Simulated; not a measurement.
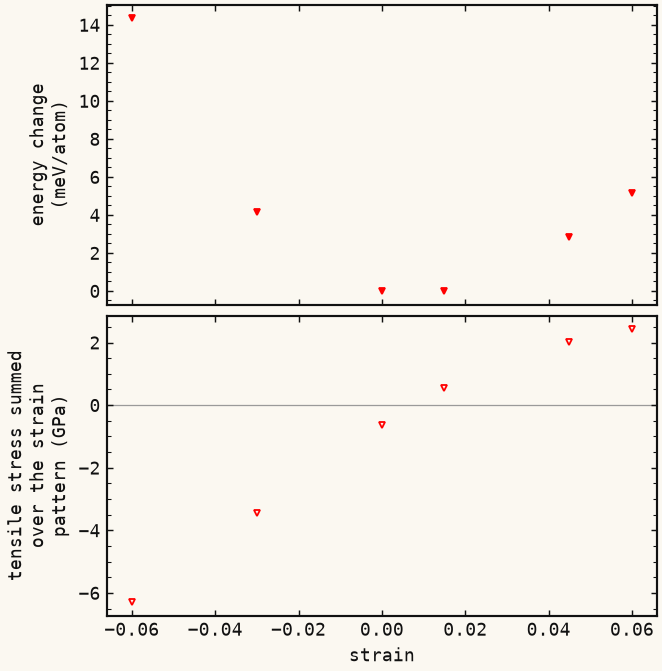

Plotted: energy change and tensile stress summed over the strain pattern against strain for LiBe, space group Pm-3m (No. 221).

Starting cell:
```yaml
crystal:
  lattice:
    - [2.81115, 0.00000, 0.00000]
    - [0.00000, 2.81115, 0.00000]
    - [0.00000, 0.00000, 2.81115]
  atoms:
    - { symbol: Li, position: [0.00000, 0.00000, 0.00000] }
    - { symbol: Be, position: [0.50000, 0.50000, 0.50000] }
```

How it was computed, with an electronic-structure code: homogeneous strain of a crystal along one Voigt pattern with engineering shear, fractional coordinates fixed, by plane-wave density functional theory with PAW datasets, free energies less that of the undisturbed cell; scalar-relativistic. Level: r2SCAN, no spin polarisation.

```json
{"setting": "wave cutoff", "value": "500 eV"}
{"setting": "k mesh", "value": "16×16×16"}
{"setting": "occupations", "value": "Gaussian"}
{"setting": "smearing width", "value": "0.15 eV"}
{"setting": "k shift", "value": "(0, 0, 0) (mesh steps)"}
{"setting": "start", "value": "as given"}
{"setting": "strain pattern", "value": "(0, 1, 0, 0, 0, 0) (xx yy zz yz xz xy with engineering shear)"}
```

Q: At which strain is the energy change least?

A: The lowest computed point is at strain 0.015 (−0.01 meV/atom), and no other minimum shows.

Q: Read off the course of the tensile stress summed over the strain pattern.

A: It rises from −6.292 GPa at strain −0.060 to 2.423 GPa at 0.060, and changes sign near 0.008.

Keep in mind: reference crystal is not relaxed.

Time and hardware: 6 of the runs behind this (r2SCAN single point; inputs of 2 atoms) needed 3.4 to 10 s of wall time each (median 8.5 s), on one thread (processor not recorded). The program was a development build.
